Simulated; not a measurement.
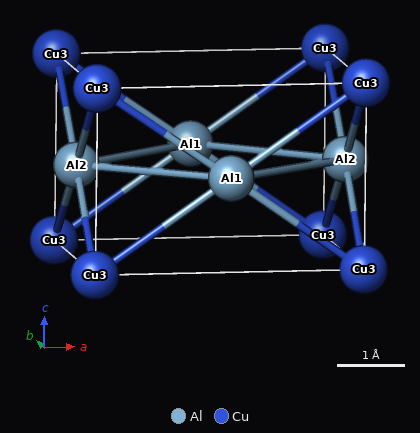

Figure 1. The input geometry (ball-and-stick view of the cell of the calculation, seen at an oblique angle; atoms are numbered from 1 in the order of the input). An atom can appear more than once, as a periodic image. Near neighbours in the periodic cell (some may lie outside the picture): Al has 6 Al at 2.85 to 2.95 Å and 4 Cu at 2.48 to 2.55 Å; Cu has 8 Al at 2.48 to 2.55 Å.

# Run report: Al2Cu, geometry relaxation (part 1 of 2)

System: Al2Cu (3 atoms in the cell).
Method: DFT r2SCAN, scalar-relativistic, plane waves, PAW, no spin polarisation.

The structure derives from a Materials Project entry. It belongs to a series of runs on one base structure; here: all atoms moved at random, sigma 0.02 A a component, cell strained at random, sigma 0.01; relaxed back. Figures and captions count atoms from 1; the log counts them from 0 in places.

## Input file
```yaml
crystal:
  lattice:
    - [4.1098657896, 0.0106939797, 0.0264237633]
    - [0.0106939797, 4.1728193489, -0.0153633116]
    - [0.0184300944, -0.0107156305, 2.8455275615]
  atoms:
    - { symbol: Al, position: [0.5003175165, -0.0048736671, 0.5037596497] }
    - { symbol: Al, position: [0.0010296529, 0.4997591673, 0.496826893] }
    - { symbol: Cu, position: [-0.0013471694, 0.0051144998, -0.0005865427] }
basis:
  ecutwfc: 500
kpoints:
  mp_grid: { grid: [8, 8, 12] }
hamiltonian:
  xc: r2scan
scf:
  occupations: { method: gaussian, width: 0.15 }
output:
  forces: true
  stress: true
  eigenvalues: true
  write_density: true
  write_potential: true
  elf: true
  volumetric_format: npy
relax:
  adjacent_minimum: "off"
  f_tol: 0.01
  max_steps: 80
  cell: { stress_tol: 0.1 }
```

Run on 2 threads of Intel Xeon (Granite Rapids), 192 GiB of memory available, shared host.

Run as:
```bash
dft run input.yaml --threads 2 --pin off --max-ram 5120MiB --backend cpu --events-out ev --progress --plain --runs-dir out
```

## The program's output
```
Engine: dft, x86_64-unknown-linux-gnu
Pseudopotentials: kind: paw
Pseudopotential: Al, paw, valence charge 3, recommended cutoff 500 eV (meta_gga), Al.paw
Pseudopotential: Cu, paw, valence charge 19, recommended cutoff 500 eV (meta_gga), Cu.paw
Functional definition: r2SCAN
  parameter k0 = 0.174
  parameter k1 = 0.065
  parameter a1 = 4.9479
  exchange = r2scan_x(k0 = k0, k1 = k1, a1 = a1)
  correlation = r2scan_c
Crystal: 3 atoms, lattice volume = 48.797 Å³
Basis set: ecut = 500 eV, 1221 PW (Γ), exchange–correlation on 120×128×96 points (64 copies of the dense FFT grid, shifted against one another)
Bands: 17, of which v1, the nominal top of the filled ones, is band 13 counted from 1 (12 counted from 0)
Symmetry: 1 space group operations
Space group: P1 (ITA 1), of the structure as read, at distance tolerance 3.7e-5 Å
k-points: 388 of 768 (time reversal used)
Non-local potential: Al, projectors of the file, l = 0: 2, l = 1: 2, l = 2: 1
Non-local potential: Cu, projectors of the file, l = 0: 3, l = 1: 2, l = 2: 3, l = 3: 1
PAW form: soft (Blöchl's): semilocal exchange-correlation on the pseudo side does not see the compensation charge
PAW frozen core: Al, regenerated for the run's functional (the file was generated under x = pbe(κ = 0.804, μ = 0.2195149727645171), c = pbe(β = 0.06672455060314922))
PAW frozen core: Cu, regenerated for the run's functional (the file was generated under x = pbe(κ = 0.804, μ = 0.2195149727645171), c = pbe(β = 0.06672455060314922))
PAW one-centre angular grid: Al, 302 points (default); XC on 160 Gauss nodes
PAW one-centre angular grid: Cu, 590 points (default); XC on 160 Gauss nodes
Initial density: superposition of atomic densities (neutral atoms: chi_scale 0, normalization atom), corrected by the library's trained network
Initial wavefunctions: pseudopotential atomic-orbital guess
Functional: x = r2scan, c = r2scan; τ floored in thin density (d = 2e-4 eV/Å³)
SCF iter   1: F=—  HF=-7712.169687 eV  |F-HF|=—  |Δ(HF+E_count)|=         —  Δρ=1.91e-2  dr2=1.22e-1  dr2_τ=9.34e-3  ethr=1.77e-3  ⟨swp⟩=5.1  Hψ=33638  notcnv=0
preconditioner: auto → Kerker (q_TF=auto, 2.441 Å⁻¹)  [metal: Δε(μ)=0.011 eV  Ē_g=8.746 eV  σ=0.150 eV  W_gap=0.04  n_scr=10 (ndim 8)  ℏωp=21.9 eV  f_vac=0.000  D(μ)=0.65/eV (n_scr^D=4)]
SCF iter   2: F=—  HF=-7712.191457 eV  |F-HF|=—  |Δ(HF+E_count)|=   2.18e-2  Δρ=1.43e-2  dr2=5.30e-2  dr2_τ=6.57e-4  ethr=4.89e-4  ⟨swp⟩=2.0  Hψ=14219  notcnv=0  defer=94
SCF iter   3: F=—  HF=-7712.174698 eV  |F-HF|=—  |Δ(HF+E_count)|=   1.68e-2  Δρ=3.89e-3  dr2=8.03e-3  dr2_τ=2.71e-5  ethr=2.12e-4  ⟨swp⟩=2.0  Hψ=10959  notcnv=0  defer=94
SCF iter   4: F=—  HF=-7712.172955 eV  |F-HF|=—  |Δ(HF+E_count)|=   1.74e-3  Δρ=1.00e-3  dr2=3.91e-4  dr2_τ=4.81e-6  ethr=3.21e-5  ⟨swp⟩=1.2  Hψ=9705  notcnv=0  defer=92
SCF iter   5: F=—  HF=-7712.172999 eV  |F-HF|=—  |Δ(HF+E_count)|=   4.37e-5  Δρ=4.81e-4  dr2=1.10e-4  dr2_τ=6.36e-7  ethr=1.56e-6  ⟨swp⟩=2.0  Hψ=9080  notcnv=0  defer=92
SCF iter   6: F=—  HF=-7712.172975 eV  |F-HF|=—  |Δ(HF+E_count)|=   2.32e-5  Δρ=1.78e-4  dr2=1.50e-5  dr2_τ=5.44e-8  ethr=4.40e-7  ⟨swp⟩=2.1  Hψ=9825  notcnv=0  defer=92
SCF iter   7: F=—  HF=-7712.172974 eV  |F-HF|=—  |Δ(HF+E_count)|=   9.73e-7  Δρ=6.01e-5  dr2=1.49e-6  dr2_τ=3.29e-9  ethr=6.00e-8  ⟨swp⟩=1.6  Hψ=7778  notcnv=0  defer=92
SCF iter   8: F=-7712.172974 eV  HF=-7712.172974 eV  |F-HF|=2.08e-9  |Δ(HF+E_count)|=   1.12e-9  Δρ=8.73e-6  dr2=4.30e-8  dr2_τ=8.81e-11  ethr=4.00e-10  ⟨swp⟩=7.5  Hψ=43024  notcnv=0
SCF 1 converged in 8 iterations: F = -7712.172974 eV  dr2 = 4.30e-8
  greatest PAW one-centre occupation: 1.000 electrons in one spin orbital (limit 2), on the Cu atom at site 2 (counted from 0), in its partial waves of l = 0
relax step   1: F+E_penalty+E_count = -7712.17297433 eV  Δ(F+E_penalty+E_count) = +0.000e0 eV  max|allowed force component| = 1.313e-1 eV/Å  Δτ_max = 0.0000 Å  P = -2.072 GPa  Ω = 48.797 Å³  (8 SCF iters, dr2 threshold 1.00e-7 eV, accepted)
Crystal: 3 atoms, lattice volume = 47.985 Å³
Basis set: ecut = 500 eV, 1219 PW (Γ), exchange–correlation on 120×128×96 points (64 copies of the dense FFT grid, shifted against one another)
Initial density: handed on by an earlier stage of this run
Initial wavefunctions: those handed on with the density
iter 1 solved again at ethr=4.27e-5 eV; its pass at ethr=3.10e-3 eV (dr2=1.07e-2 eV) is discarded
SCF iter   1: F=—  HF=-7712.179650 eV  |F-HF|=—  |Δ(HF+E_count)|=         —  Δρ=5.68e-3  dr2=1.07e-2  dr2_τ=7.96e-3  ethr=4.27e-5  ⟨swp⟩=1.0  Hψ=37433  notcnv=0
preconditioner: auto → Kerker (q_TF=auto, 2.447 Å⁻¹)  [metal: Δε(μ)=0.017 eV  Ē_g=8.653 eV  σ=0.150 eV  W_gap=0.06  n_scr=10 (ndim 8)  ℏωp=22.1 eV  f_vac=0.000  D(μ)=0.61/eV (n_scr^D=0)]
SCF iter   2: F=—  HF=-7712.188287 eV  |F-HF|=—  |Δ(HF+E_count)|=   8.64e-3  Δρ=4.82e-3  dr2=5.61e-3  dr2_τ=6.37e-5  ethr=4.27e-5  ⟨swp⟩=2.0  Hψ=11220  notcnv=0
SCF iter   3: F=—  HF=-7712.186669 eV  |F-HF|=—  |Δ(HF+E_count)|=   1.62e-3  Δρ=8.90e-4  dr2=4.46e-4  dr2_τ=3.26e-6  ethr=2.24e-5  ⟨swp⟩=2.0  Hψ=9359  notcnv=0
SCF iter   4: F=—  HF=-7712.186605 eV  |F-HF|=—  |Δ(HF+E_count)|=   6.47e-5  Δρ=3.71e-4  dr2=4.81e-5  dr2_τ=1.10e-6  ethr=1.78e-6  ⟨swp⟩=2.3  Hψ=9536  notcnv=0
SCF iter   5: F=—  HF=-7712.186621 eV  |F-HF|=—  |Δ(HF+E_count)|=   1.67e-5  Δρ=3.41e-4  dr2=3.28e-5  dr2_τ=1.24e-7  ethr=1.93e-7  ⟨swp⟩=2.4  Hψ=11009  notcnv=0
SCF iter   6: F=—  HF=-7712.186619 eV  |F-HF|=—  |Δ(HF+E_count)|=   2.13e-6  Δρ=4.53e-5  dr2=1.00e-6  dr2_τ=1.20e-8  ethr=1.31e-7  ⟨swp⟩=2.7  Hψ=9990  notcnv=0
SCF iter   7: F=-7712.186619 eV  HF=-7712.186620 eV  |F-HF|=7.25e-8  |Δ(HF+E_count)|=   1.66e-7  Δρ=2.03e-5  dr2=2.09e-7  dr2_τ=1.06e-9  ethr=1.20e-9  ⟨swp⟩=9.8  Hψ=48847  notcnv=0
SCF 2 converged in 7 iterations: F = -7712.186619 eV  dr2 = 2.09e-7
relax step   2: F+E_penalty+E_count = -7712.18661946 eV  Δ(F+E_penalty+E_count) = -1.365e-2 eV  max|allowed force component| = 8.863e-2 eV/Å  Δτ_max = 0.0069 Å  P = -0.570 GPa  Ω = 47.985 Å³  energy of the carried Pulay correction = +1.273e-4 eV  (7 SCF iters, dr2 threshold 3.00e-7 eV, accepted)
Crystal: 3 atoms, lattice volume = 47.645 Å³
iter 1 solved again at ethr=9.77e-6 eV; its pass at ethr=3.10e-3 eV (dr2=2.44e-3 eV) is discarded
SCF iter   1: F=—  HF=-7712.183302 eV  |F-HF|=—  |Δ(HF+E_count)|=         —  Δρ=2.76e-3  dr2=2.34e-3  dr2_τ=7.08e-3  ethr=9.77e-6  ⟨swp⟩=1.7  Hψ=37288  notcnv=0
preconditioner: auto → Kerker (q_TF=auto, 2.450 Å⁻¹)  [metal: Δε(μ)=0.039 eV  Ē_g=8.722 eV  σ=0.150 eV  W_gap=0.15  n_scr=10 (ndim 8)  ℏωp=22.2 eV  f_vac=0.000  D(μ)=0.60/eV (n_scr^D=0)]
SCF iter   2: F=—  HF=-7712.189339 eV  |F-HF|=—  |Δ(HF+E_count)|=   6.04e-3  Δρ=2.16e-3  dr2=1.17e-3  dr2_τ=1.59e-5  ethr=9.36e-6  ⟨swp⟩=2.0  Hψ=11454  notcnv=0
SCF iter   3: F=—  HF=-7712.189053 eV  |F-HF|=—  |Δ(HF+E_count)|=   2.87e-4  Δρ=7.13e-4  dr2=2.20e-4  dr2_τ=2.04e-6  ethr=4.69e-6  ⟨swp⟩=2.1  Hψ=9402  notcnv=0
SCF iter   4: F=—  HF=-7712.189010 eV  |F-HF|=—  |Δ(HF+E_count)|=   4.22e-5  Δρ=2.73e-4  dr2=2.57e-5  dr2_τ=1.01e-6  ethr=8.79e-7  ⟨swp⟩=2.8  Hψ=11482  notcnv=0
SCF iter   5: F=—  HF=-7712.189015 eV  |F-HF|=—  |Δ(HF+E_count)|=   4.98e-6  Δρ=1.73e-4  dr2=1.11e-5  dr2_τ=4.81e-8  ethr=1.03e-7  ⟨swp⟩=2.0  Hψ=11457  notcnv=0
SCF iter   6: F=-7712.189014 eV  HF=-7712.189014 eV  |F-HF|=5.44e-8  |Δ(HF+E_count)|=   9.85e-7  Δρ=2.01e-5  dr2=2.22e-7  dr2_τ=2.91e-9  ethr=1.20e-9  ⟨swp⟩=7.2  Hψ=45613  notcnv=0
SCF 3 converged in 6 iterations: F = -7712.189014 eV  dr2 = 2.22e-7
relax step   3: F+E_penalty+E_count = -7712.18901437 eV  Δ(F+E_penalty+E_count) = -2.395e-3 eV  max|allowed force component| = 2.670e-2 eV/Å  Δτ_max = 0.0100 Å  P = +0.124 GPa  Ω = 47.645 Å³  energy of the carried Pulay correction = +1.812e-4 eV  (6 SCF iters, dr2 threshold 3.00e-7 eV, accepted)
Crystal: 3 atoms, lattice volume = 47.704 Å³
iter 1 solved again at ethr=6.48e-7 eV; its pass at ethr=3.10e-3 eV (dr2=1.62e-4 eV) is discarded
SCF iter   1: F=—  HF=-7712.187640 eV  |F-HF|=—  |Δ(HF+E_count)|=         —  Δρ=8.22e-4  dr2=1.58e-4  dr2_τ=1.96e-3  ethr=6.48e-7  ⟨swp⟩=2.1  Hψ=35863  notcnv=0
preconditioner: auto → Kerker (q_TF=auto, 2.450 Å⁻¹)  [metal: Δε(μ)=0.023 eV  Ē_g=8.734 eV  σ=0.150 eV  W_gap=0.09  n_scr=10 (ndim 8)  ℏωp=22.2 eV  f_vac=0.000  D(μ)=0.60/eV (n_scr^D=0)]
SCF iter   2: F=—  HF=-7712.189215 eV  |F-HF|=—  |Δ(HF+E_count)|=   1.57e-3  Δρ=5.45e-4  dr2=1.00e-4  dr2_τ=1.70e-6  ethr=6.32e-7  ⟨swp⟩=2.0  Hψ=11475  notcnv=0
SCF iter   3: F=—  HF=-7712.189197 eV  |F-HF|=—  |Δ(HF+E_count)|=   1.86e-5  Δρ=3.53e-4  dr2=5.08e-5  dr2_τ=2.29e-7  ethr=4.02e-7  ⟨swp⟩=2.1  Hψ=9278  notcnv=0
SCF iter   4: F=—  HF=-7712.189190 eV  |F-HF|=—  |Δ(HF+E_count)|=   6.39e-6  Δρ=1.31e-4  dr2=5.51e-6  dr2_τ=1.74e-7  ethr=2.03e-7  ⟨swp⟩=2.4  Hψ=10485  notcnv=0
SCF iter   5: F=—  HF=-7712.189190 eV  |F-HF|=—  |Δ(HF+E_count)|=   1.94e-7  Δρ=5.80e-5  dr2=1.21e-6  dr2_τ=7.75e-9  ethr=2.20e-8  ⟨swp⟩=2.0  Hψ=11453  notcnv=0
SCF iter   6: F=-7712.189190 eV  HF=-7712.189190 eV  |F-HF|=4.65e-8  |Δ(HF+E_count)|=   1.64e-7  Δρ=1.30e-5  dr2=8.79e-8  dr2_τ=5.04e-10  ethr=5.60e-10  ⟨swp⟩=6.3  Hψ=42731  notcnv=0
SCF 4 converged in 6 iterations: F = -7712.189190 eV  dr2 = 8.79e-8
relax step   4: F+E_penalty+E_count = -7712.18918985 eV  Δ(F+E_penalty+E_count) = -1.755e-4 eV  max|allowed force component| = 1.028e-3 eV/Å  Δτ_max = 0.0069 Å  P = -0.001 GPa  Ω = 47.704 Å³  energy of the carried Pulay correction = +1.718e-4 eV  (6 SCF iters, dr2 threshold 1.40e-7 eV, accepted)
Basis set: ecut = 500 eV, 1219 PW (Γ), exchange–correlation on 120×120×96 points (64 copies of the dense FFT grid, shifted against one another)
Initial wavefunctions: pseudopotential atomic-orbital guess (no wavefunctions were taken with the density)
iter 1 solved again at ethr=3.09e-8 eV; its pass at ethr=3.10e-3 eV (dr2=7.71e-6 eV) is discarded
SCF iter   1: F=—  HF=-7712.189027 eV  |F-HF|=—  |Δ(HF+E_count)|=         —  Δρ=4.86e-5  dr2=2.53e-7  dr2_τ=1.59e-7  ethr=3.09e-8  ⟨swp⟩=3.4  Hψ=52140  notcnv=0
preconditioner: auto → Kerker (q_TF=auto, 2.450 Å⁻¹)  [metal: Δε(μ)=0.025 eV  Ē_g=8.731 eV  σ=0.150 eV  W_gap=0.09  n_scr=10 (ndim 8)  ℏωp=22.2 eV  f_vac=0.000  D(μ)=0.60/eV (n_scr^D=0)]
SCF iter   2: F=—  HF=-7712.189031 eV  |F-HF|=—  |Δ(HF+E_count)|=   3.99e-6  Δρ=3.63e-5  dr2=2.87e-7  dr2_τ=3.38e-8  ethr=1.01e-9  ⟨swp⟩=2.4  Hψ=10765  notcnv=0
SCF iter   3: F=—  HF=-7712.189032 eV  |F-HF|=—  |Δ(HF+E_count)|=   1.73e-6  Δρ=4.03e-5  dr2=4.49e-7  dr2_τ=4.43e-9  ethr=1.01e-9  ⟨swp⟩=2.0  Hψ=11454  notcnv=0
SCF iter   4: F=—  HF=-7712.189032 eV  |F-HF|=—  |Δ(HF+E_count)|=   7.88e-8  Δρ=2.88e-6  dr2=3.66e-9  dr2_τ=3.79e-11  ethr=1.01e-9  ⟨swp⟩=2.2  Hψ=9956  notcnv=0
SCF iter   5: F=—  HF=-7712.189032 eV  |F-HF|=—  |Δ(HF+E_count)|=   4.09e-9  Δρ=2.50e-6  dr2=2.21e-9  dr2_τ=4.81e-11  ethr=1.46e-11  ⟨swp⟩=2.0  Hψ=11443  notcnv=0
SCF iter   6: F=—  HF=-7712.189032 eV  |F-HF|=—  |Δ(HF+E_count)|=   1.60e-9  Δρ=9.86e-7  dr2=2.92e-10  dr2_τ=1.27e-12  ethr=8.83e-12  ⟨swp⟩=2.0  Hψ=9452  notcnv=0
SCF iter   7: F=-7712.189032 eV  HF=-7712.189032 eV  |F-HF|=1.82e-12  |Δ(HF+E_count)|=  5.28e-11  Δρ=2.85e-7  dr2=3.18e-11  dr2_τ=3.29e-13  ethr=1.00e-12  ⟨swp⟩=6.0  Hψ=28867  notcnv=0
SCF 5 converged in 7 iterations: F = -7712.189032 eV  dr2 = 3.18e-11
relax step   5: F+E_penalty+E_count = -7712.18903237 eV  Δ(F+E_penalty+E_count) = +1.575e-4 eV  max|allowed force component| = 9.513e-4 eV/Å  Δτ_max = 0.0000 Å  P = -0.004 GPa  Ω = 47.704 Å³  stress off target by 6.86e-3 GPa  SCF on the basis re-selected at this cell (its energy is not comparable with the rows above)  (7 SCF iters)
```

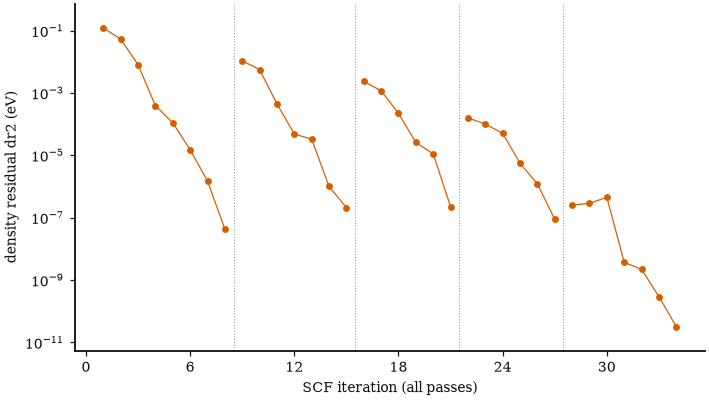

Figure 2. Convergence of the self-consistent field: density residual dr2 against the SCF iteration. The dotted lines part the SCF passes of the relaxation: geometry steps, rejected trials and re-solves on a re-selected basis. The 5 passes take 6 to 8 iterations each, 34 in all.

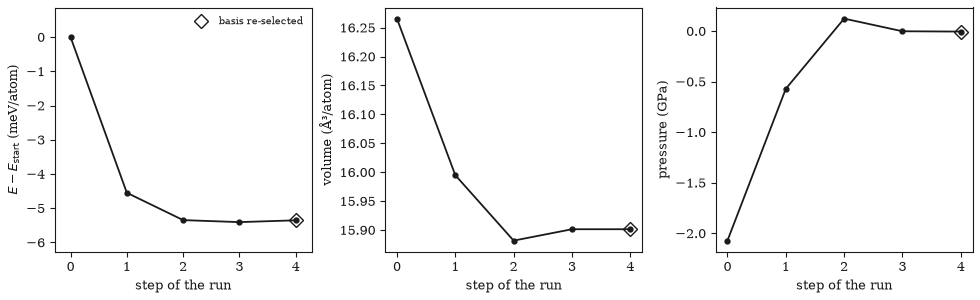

Figure 3. Progress of the relaxation, step by step (the first geometry is step 0 here and step 1 in the log).

Run time: the r2SCAN cell relaxation behind this (3 atoms in its input) took 85 s of wall time on 2 threads of Intel Xeon 6975P-C (Granite Rapids). The machine was shared with other jobs. The program was a development build.
